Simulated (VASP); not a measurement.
Geometry relaxation of B6As (part 3 of 3)

Continued. System: B6As (14 atoms in the cell). Method: Kohn-Sham DFT of a periodic cell, PBEsol, VASP PAW PBE potentials, recommended, no spin polarisation (VASP 6.6.1); cutoff 600 eV, 6×6×6 k-mesh, Gaussian smearing of 0.03 eV. The structure derives from a Materials Project entry.

Geometry of the input (Å; fractional positions):
```
3.0684  1.7716  3.9649
-3.0684  1.7716  3.9649
0.0000  -3.5431  3.9649
B  0.0153  0.0153  0.3249
B  0.0153  0.3249  0.0153
B  0.8219  0.2725  0.8219
B  0.8219  0.8219  0.2725
B  0.2725  0.8219  0.8219
B  0.7275  0.1781  0.1781
B  0.1781  0.7275  0.1781
B  0.1781  0.1781  0.7275
B  0.9847  0.6751  0.9847
B  0.9847  0.9847  0.6751
B  0.6751  0.9847  0.9847
B  0.3249  0.0153  0.0153
As 0.6006  0.6006  0.6006
As 0.3994  0.3994  0.3994
```

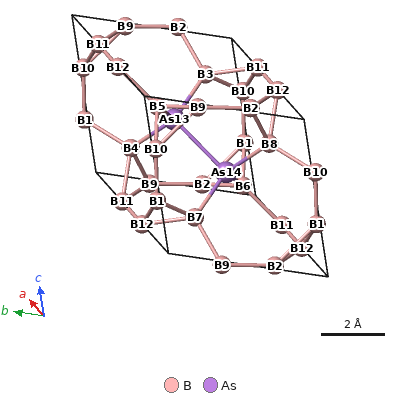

The geometry at step 3 of the log (ball-and-stick view of the cell of the calculation, seen at an oblique angle; atoms are numbered from 1 in the order of the input).

**Parts of OUTCAR, continued**
```
 -----------------------------------------------------------------------------------
    total drift:                                0.000000     -0.000000      0.000000

  FREE ENERGIE OF THE ION-ELECTRON SYSTEM (eV)
  ---------------------------------------------------
  free  energy   TOTEN  =       -97.0434806749 eV

  energy  without entropy=      -97.0434806749  energy(sigma->0) =      -97.04348067

--------------------------------------- Ionic step        6  -------------------------------------------

 number of electron      46.0000001 magnetization

 Free energy of the ion-electron system (eV)
  ---------------------------------------------------
  ext. energy  EPLUGINS =         0.00000000
  ---------------------------------------------------
  free energy    TOTEN  =       -97.04365838 eV

  energy without entropy =      -97.04365838  energy(sigma->0) =      -97.04365838

 E-fermi :   4.6149     XC(G=0): -11.1610     alpha+bet :-13.7905

 val. band max:        4.4666294984   @ k =   0.1667  -0.0000   0.0000
 cond. band min:       7.0898098071   @ k =   0.5000  -0.0000  -0.0000
 fundamental gap:      2.6231803087
 Fermi energy:         4.6148991659

 k-point     1 :       0.0000    0.0000    0.0000
  band No.  band energies     occupation
      1     -10.2573      2.00000
      2      -7.2861      2.00000
      3      -5.5474      2.00000
      4      -5.5474      2.00000
      5      -5.4728      2.00000
      6      -4.3848      2.00000
      7      -2.9108      2.00000
      8      -2.9108      2.00000
      9      -1.6228      2.00000
     10      -1.6228      2.00000
     11      -1.0630      2.00000
     12      -0.0690      2.00000
     13       0.0418      2.00000
     14       0.0418      2.00000
     15       0.9357      2.00000
     16       2.1989      2.00000
     17       2.3190      2.00000
     18       2.3190      2.00000
     19       3.1376      2.00000
     20       4.2601      2.00000
     21       4.2601      2.00000
     22       4.4620      2.00000
     23       4.4620      2.00000
     24       8.9010      0.00000
     25       9.1743      0.00000
     26       9.1743      0.00000
     27       9.4846      0.00000
     28      10.3876      0.00000
     29      10.3876      0.00000
     30      11.5600      0.00000
     31      11.8324      0.00000

 k-point     2 :       0.1667   -0.0000    0.0000
  band No.  band energies     occupation
      1     -10.1520      2.00000
      2      -7.5958      2.00000
      3      -5.6001      2.00000
      4      -5.5512      2.00000
      5      -5.3115      2.00000
      6      -4.6152      2.00000
      7      -2.8031      2.00000
      8      -2.5886      2.00000
      9      -1.8972      2.00000
     10      -1.3372      2.00000
     11      -0.9831      2.00000
     12      -0.6757      2.00000
     13       0.5281      2.00000
     14       0.9593      2.00000
     15       1.2547      2.00000
     16       1.5836      2.00000
     17       1.7702      2.00000
     18       2.4191      2.00000
     19       3.5261      2.00000
     20       3.8825      2.00000
     21       4.0895      2.00000
     22       4.1141      2.00000
     23       4.4666      2.00000
     24       8.6388      0.00000
     25       9.0326      0.00000
     26       9.4591      0.00000
     27       9.6079      0.00000
     28      10.3703      0.00000
     29      10.5385      0.00000
     30      11.3996      0.00000
     31      11.4471      0.00000

 k-point     3 :       0.3333   -0.0000   -0.0000
  band No.  band energies     occupation
      1      -9.8706      2.00000
      2      -8.2046      2.00000
      3      -5.7149      2.00000
      4      -5.5549      2.00000
      5      -5.0247      2.00000
      6      -4.8703      2.00000
      7      -2.7327      2.00000
      8      -2.4471      2.00000
      9      -2.0179      2.00000
     10      -1.1339      2.00000
     11      -0.5046      2.00000
     12      -0.0840      2.00000
     13       0.3915      2.00000
     14       0.8083      2.00000
     15       1.5395      2.00000
     16       2.0727      2.00000
     17       2.1902      2.00000
     18       2.7557      2.00000
     19       2.7647      2.00000
     20       2.9165      2.00000
     21       3.5691      2.00000
     22       3.8640      2.00000
     23       4.4523      2.00000
     24       7.7389      0.00000
     25       8.9575      0.00000
     26       9.1929      0.00000
     27       9.6477      0.00000
     28      10.3105      0.00000
     29      10.8197      0.00000
     30      11.1752      0.00000
     31      11.7796      0.00000

 k-point     4 :       0.5000   -0.0000   -0.0000
  band No.  band energies     occupation
      1      -9.6452      2.00000
      2      -8.5696      2.00000
      3      -5.7200      2.00000
      4      -5.5548      2.00000
      5      -5.2132      2.00000
      6      -4.6528      2.00000
      7      -2.8069      2.00000
      8      -2.5506      2.00000
      9      -1.8577      2.00000
     10      -1.1324      2.00000
     11      -0.1154      2.00000
     12       0.2916      2.00000
     13       0.4017      2.00000
     14       0.8340      2.00000
     15       1.6487      2.00000
     16       1.9463      2.00000
     17       2.0965      2.00000
     18       2.7018      2.00000
     19       2.9796      2.00000
     20       3.0795      2.00000
     21       3.1962      2.00000
     22       3.4139      2.00000
     23       4.4308      2.00000
     24       7.0898      0.00000
     25       8.6507      0.00000
     26       9.0300      0.00000
     27       9.5630      0.00000
     28       9.9298      0.00000
     29      11.7667      0.00000
     30      11.9210      0.00000
     31      11.9690      0.00000

 k-point     5 :       0.1667    0.1667    0.0000
  band No.  band energies     occupation
      1     -10.1078      2.00000
      2      -7.5662      2.00000
      3      -5.7767      2.00000
      4      -5.7551      2.00000
      5      -5.1572      2.00000
      6      -4.6846      2.00000
      7      -2.7587      2.00000
      8      -2.4953      2.00000
      9      -1.8276      2.00000
     10      -1.5327      2.00000
     11      -1.0535      2.00000
     12      -0.4448      2.00000
     13       0.2300      2.00000
     14       1.2131      2.00000
     15       1.6450      2.00000
     16       1.8957      2.00000
     17       1.9532      2.00000
     18       2.3815      2.00000
     19       3.4968      2.00000
     20       3.6056      2.00000
     21       3.8675      2.00000
     22       4.2897      2.00000
     23       4.3034      2.00000
     24       8.2709      0.00000
     25       9.1761      0.00000
     26       9.3710      0.00000
     27       9.4768      0.00000
     28      10.1929      0.00000
     29      10.5579      0.00000
     30      11.1166      0.00000
     31      11.2454      0.00000

 [... the levels of 18 k-points are left out ...]

 k-point    24 :      -0.3333    0.5000    0.1667
  band No.  band energies     occupation
      1      -9.4824      2.00000
      2      -7.9793      2.00000
      3      -7.1361      2.00000
      4      -6.0810      2.00000
      5      -5.5706      2.00000
      6      -4.0785      2.00000
      7      -2.5214      2.00000
      8      -1.5543      2.00000
      9      -1.2155      2.00000
     10      -1.1321      2.00000
     11      -0.8154      2.00000
     12       0.2973      2.00000
     13       0.6332      2.00000
     14       1.4018      2.00000
     15       1.5233      2.00000
     16       2.0486      2.00000
     17       2.2011      2.00000
     18       2.5674      2.00000
     19       2.7392      2.00000
     20       3.1481      2.00000
     21       3.2004      2.00000
     22       3.5205      2.00000
     23       3.8336      2.00000
     24       8.1171      0.00000
     25       8.4503      0.00000
     26       9.4573      0.00000
     27       9.5675      0.00000
     28       9.7941      0.00000
     29      10.3204      0.00000
     30      10.6809      0.00000
     31      11.1031      0.00000

 [... further k-points ...]

------------------------ aborting loop because EDIFF is reached ----------------------------------------

  FORCE on cell =-STRESS in cart. coord.  units (eV):
  Direction    XX          YY          ZZ          XY          YZ          ZX
  --------------------------------------------------------------------------------------
  -------------------------------------------------------------------------------------
  Total       -0.0057322     -0.0057322      0.0221473      0.0000000      0.0000000     -0.0000000
  in kB       -0.0714327     -0.0714327      0.2759906      0.0000000      0.0000000     -0.0000000
  external PRESSURE =       0.0443751 kB  Pullay stress =       0.0000000 kB

 VOLUME and BASIS-vectors are now :
 -----------------------------------------------------------------------------
  energy-cutoff  :      600.00
  volume of cell :      128.57
      direct lattice vectors                 reciprocal lattice vectors
     3.065307613  1.769756176  3.950007073     0.163115766  0.094174932  0.084388035
    -3.065307613  1.769756176  3.950007073    -0.163115766  0.094174932  0.084388035
     0.000000000 -3.539512351  3.950007073     0.000000000 -0.188349863  0.084388035

 POSITION                                       TOTAL-FORCE (eV/Angst)
 -----------------------------------------------------------------------------------
      0.00000     -1.09363      1.40698         0.000000      0.003461      0.001402
     -0.94711      0.54682      1.40698         0.002997     -0.001731      0.001402
      1.68470     -0.97266      7.56922         0.002932     -0.001693     -0.005750
      0.00000      1.94533      7.56922         0.000000      0.003386     -0.005750
     -1.68470     -0.97266      7.56922        -0.002932     -0.001693     -0.005750
      1.68470      0.97266      4.28080         0.002932      0.001693      0.005750
     -1.68470      0.97266      4.28080        -0.002932      0.001693      0.005750
      0.00000     -1.94533      4.28080         0.000000     -0.003386      0.005750
      0.94711     -0.54682     10.44304        -0.002997      0.001731     -0.001402
      0.00000      1.09363     10.44304         0.000000     -0.003461     -0.001402
     -0.94711     -0.54682     10.44304         0.002997      0.001731     -0.001402
      0.94711      0.54682      1.40698        -0.002997     -0.001731      0.001402
      0.00000      0.00000      7.12099         0.000000      0.000000      0.004935
      0.00000      0.00000      4.72903         0.000000     -0.000000     -0.004935
 -----------------------------------------------------------------------------------
    total drift:                               -0.000000     -0.000000      0.000000

  FREE ENERGIE OF THE ION-ELECTRON SYSTEM (eV)
  ---------------------------------------------------
  free  energy   TOTEN  =       -97.0436583775 eV

  energy  without entropy=      -97.0436583775  energy(sigma->0) =      -97.04365838

 reached required accuracy - stopping structural energy minimisation
```

**CONTCAR**
```
B6As
   1.00000000000000
     3.0653076133284811    1.7697561757696909    3.9500070732841399
    -3.0653076133284811    1.7697561757696909    3.9500070732841399
     0.0000000000000000   -3.5395123514398601    3.9500070732843082
  B               As
    12     2
Direct
     0.0157395454875878    0.0157395454875878    0.3247181538970075
     0.0157395454875878    0.3247181538970075    0.0157395454875878
     0.8219527014186593    0.2723489524863854    0.8219527014186593
     0.8219527014186593    0.8219527014186593    0.2723489524863854
     0.2723489524863854    0.8219527014186593    0.8219527014186593
     0.7276510475136145    0.1780472985813407    0.1780472985813407
     0.1780472985813407    0.7276510475136145    0.1780472985813407
     0.1780472985813407    0.1780472985813407    0.7276510475136145
     0.9842604545124122    0.6752818461029925    0.9842604545124122
     0.9842604545124122    0.9842604545124122    0.6752818461029925
     0.6752818461029925    0.9842604545124122    0.9842604545124122
     0.3247181538970075    0.0157395454875878    0.0157395454875878
     0.6009262672836915    0.6009262672836915    0.6009262672836915
     0.3990737327163085    0.3990737327163085    0.3990737327163085

  0.00000000E+00  0.00000000E+00  0.00000000E+00
  0.00000000E+00  0.00000000E+00  0.00000000E+00
  0.00000000E+00  0.00000000E+00  0.00000000E+00
  0.00000000E+00  0.00000000E+00  0.00000000E+00
  0.00000000E+00  0.00000000E+00  0.00000000E+00
  0.00000000E+00  0.00000000E+00  0.00000000E+00
  0.00000000E+00  0.00000000E+00  0.00000000E+00
  0.00000000E+00  0.00000000E+00  0.00000000E+00
  0.00000000E+00  0.00000000E+00  0.00000000E+00
  0.00000000E+00  0.00000000E+00  0.00000000E+00
  0.00000000E+00  0.00000000E+00  0.00000000E+00
  0.00000000E+00  0.00000000E+00  0.00000000E+00
  0.00000000E+00  0.00000000E+00  0.00000000E+00
  0.00000000E+00  0.00000000E+00  0.00000000E+00
```

**Trajectory as extended XYZ (Å, eV, eV/Å), 6 frames, from step=0 to step=5**
```
14
Lattice="3.0684 1.7716 3.9649 -3.0684 1.7716 3.9649 0.0000 -3.5431 3.9649" Properties=species:S:1:pos:R:3:forces:R:3 step=0 energy=-97.04036
B     0.0000   -1.0969    1.4094    0.0000   0.0294   0.0002
B    -0.9499    0.5485    1.4094    0.0254  -0.0147   0.0002
B     1.6857   -0.9732    7.5976    0.0220  -0.0127   0.0092
B     0.0000    1.9465    7.5976    0.0000   0.0253   0.0092
B    -1.6857   -0.9732    7.5976   -0.0220  -0.0127   0.0092
B     1.6857    0.9732    4.2972    0.0220   0.0127  -0.0092
B    -1.6857    0.9732    4.2972   -0.0220   0.0127  -0.0092
B     0.0000   -1.9465    4.2972    0.0000  -0.0253  -0.0092
B     0.9499   -0.5485   10.4854   -0.0254   0.0147  -0.0002
B     0.0000    1.0969   10.4854    0.0000  -0.0294  -0.0002
B    -0.9499   -0.5485   10.4854    0.0254   0.0147  -0.0002
B     0.9499    0.5485    1.4094   -0.0254  -0.0147   0.0002
As    0.0000    0.0000    7.1435    0.0000   0.0000   0.0593
As    0.0000    0.0000    4.7514    0.0000   0.0000  -0.0593
14
Lattice="3.0608 1.7672 3.9505 -3.0608 1.7672 3.9505 0.0000 -3.5343 3.9505" Properties=species:S:1:pos:R:3:forces:R:3 step=1 energy=-97.04200
B     0.0000   -1.0928    1.4042    0.0000  -0.0079   0.0714
B    -0.9464    0.5464    1.4042   -0.0068   0.0040   0.0714
B     1.6826   -0.9714    7.5703   -0.0426   0.0246  -0.0101
B     0.0000    1.9429    7.5703    0.0000  -0.0492  -0.0101
B    -1.6826   -0.9714    7.5703    0.0426   0.0246  -0.0101
B     1.6826    0.9714    4.2811   -0.0426  -0.0246   0.0101
B    -1.6826    0.9714    4.2811    0.0426  -0.0246   0.0101
B     0.0000   -1.9429    4.2811    0.0000   0.0492   0.0101
B     0.9464   -0.5464   10.4472    0.0068  -0.0040  -0.0714
B     0.0000    1.0928   10.4472    0.0000   0.0079  -0.0714
B    -0.9464   -0.5464   10.4472   -0.0068  -0.0040  -0.0714
B     0.9464    0.5464    1.4042    0.0068   0.0040   0.0714
As    0.0000    0.0000    7.1202    0.0000   0.0000   0.0233
As    0.0000    0.0000    4.7312    0.0000   0.0000  -0.0233
14
Lattice="3.0637 1.7688 3.9559 -3.0637 1.7688 3.9559 0.0000 -3.5376 3.9559" Properties=species:S:1:pos:R:3:forces:R:3 step=2 energy=-97.04294
B     0.0000   -1.0943    1.4062    0.0000   0.0061   0.0444
B    -0.9477    0.5472    1.4062    0.0053  -0.0031   0.0444
B     1.6837   -0.9721    7.5806   -0.0184   0.0106  -0.0028
B     0.0000    1.9442    7.5806    0.0000  -0.0213  -0.0028
B    -1.6837   -0.9721    7.5806    0.0184   0.0106  -0.0028
B     1.6837    0.9721    4.2871   -0.0184  -0.0106   0.0028
B    -1.6837    0.9721    4.2871    0.0184  -0.0106   0.0028
B     0.0000   -1.9442    4.2871    0.0000   0.0213   0.0028
B     0.9477   -0.5472   10.4615   -0.0053   0.0031  -0.0444
B     0.0000    1.0943   10.4615    0.0000  -0.0061  -0.0444
B    -0.9477   -0.5472   10.4615    0.0053   0.0031  -0.0444
B     0.9477    0.5472    1.4062   -0.0053  -0.0031   0.0444
As    0.0000    0.0000    7.1290    0.0000   0.0000   0.0368
As    0.0000    0.0000    4.7387    0.0000   0.0000  -0.0368
14
Lattice="3.0641 1.7691 3.9522 -3.0641 1.7691 3.9522 0.0000 -3.5381 3.9522" Properties=species:S:1:pos:R:3:forces:R:3 step=3 energy=-97.04348
B     0.0000   -1.0940    1.4068    0.0000   0.0140   0.0059
B    -0.9475    0.5470    1.4068    0.0121  -0.0070   0.0059
B     1.6833   -0.9718    7.5734    0.0197  -0.0114   0.0008
B     0.0000    1.9437    7.5734    0.0000   0.0227   0.0008
B    -1.6833   -0.9718    7.5734   -0.0197  -0.0114   0.0008
B     1.6833    0.9718    4.2832    0.0197   0.0114  -0.0008
B    -1.6833    0.9718    4.2832   -0.0197   0.0114  -0.0008
B     0.0000   -1.9437    4.2832    0.0000  -0.0227  -0.0008
B     0.9475   -0.5470   10.4498   -0.0121   0.0070  -0.0059
B     0.0000    1.0940   10.4498    0.0000  -0.0140  -0.0059
B    -0.9475   -0.5470   10.4498    0.0121   0.0070  -0.0059
B     0.9475    0.5470    1.4068   -0.0121  -0.0070   0.0059
As    0.0000    0.0000    7.1243    0.0000   0.0000   0.0002
As    0.0000    0.0000    4.7323    0.0000   0.0000  -0.0002
14
Lattice="3.0641 1.7691 3.9519 -3.0641 1.7691 3.9519 0.0000 -3.5381 3.9519" Properties=species:S:1:pos:R:3:forces:R:3 step=4 energy=-97.04348
B     0.0000   -1.0940    1.4069    0.0000   0.0143   0.0030
B    -0.9474    0.5470    1.4069    0.0123  -0.0071   0.0030
B     1.6832   -0.9718    7.5728    0.0227  -0.0131   0.0010
B     0.0000    1.9436    7.5728    0.0000   0.0262   0.0010
B    -1.6832   -0.9718    7.5728   -0.0227  -0.0131   0.0010
B     1.6832    0.9718    4.2828    0.0227   0.0131  -0.0010
B    -1.6832    0.9718    4.2828   -0.0227   0.0131  -0.0010
B     0.0000   -1.9436    4.2828    0.0000  -0.0262  -0.0010
B     0.9474   -0.5470   10.4487   -0.0123   0.0071  -0.0030
B     0.0000    1.0940   10.4487    0.0000  -0.0143  -0.0030
B    -0.9474   -0.5470   10.4487    0.0123   0.0071  -0.0030
B     0.9474    0.5470    1.4069   -0.0123  -0.0071   0.0030
As    0.0000    0.0000    7.1239    0.0000   0.0000  -0.0031
As    0.0000    0.0000    4.7317    0.0000   0.0000   0.0031
14
Lattice="3.0653 1.7698 3.9500 -3.0653 1.7698 3.9500 0.0000 -3.5395 3.9500" Properties=species:S:1:pos:R:3:forces:R:3 step=5 energy=-97.04366
B     0.0000   -1.0936    1.4070    0.0000   0.0035   0.0014
B    -0.9471    0.5468    1.4070    0.0030  -0.0017   0.0014
B     1.6847   -0.9727    7.5692    0.0029  -0.0017  -0.0057
B     0.0000    1.9453    7.5692    0.0000   0.0034  -0.0057
B    -1.6847   -0.9727    7.5692   -0.0029  -0.0017  -0.0057
B     1.6847    0.9727    4.2808    0.0029   0.0017   0.0057
B    -1.6847    0.9727    4.2808   -0.0029   0.0017   0.0057
B     0.0000   -1.9453    4.2808    0.0000  -0.0034   0.0057
B     0.9471   -0.5468   10.4430   -0.0030   0.0017  -0.0014
B     0.0000    1.0936   10.4430    0.0000  -0.0035  -0.0014
B    -0.9471   -0.5468   10.4430    0.0030   0.0017  -0.0014
B     0.9471    0.5468    1.4070   -0.0030  -0.0017   0.0014
As    0.0000    0.0000    7.1210    0.0000   0.0000   0.0049
As    0.0000    0.0000    4.7290    0.0000   0.0000  -0.0049
```

The PBEsol cell relaxation behind this (14 atoms in its input) took 1.9 min of wall time on 4 MPI ranks of Intel Xeon Platinum 8488C (Sapphire Rapids). Command: `mpirun -np 4 vasp_std > vasp.out`. The host was shared, so the time is rough.
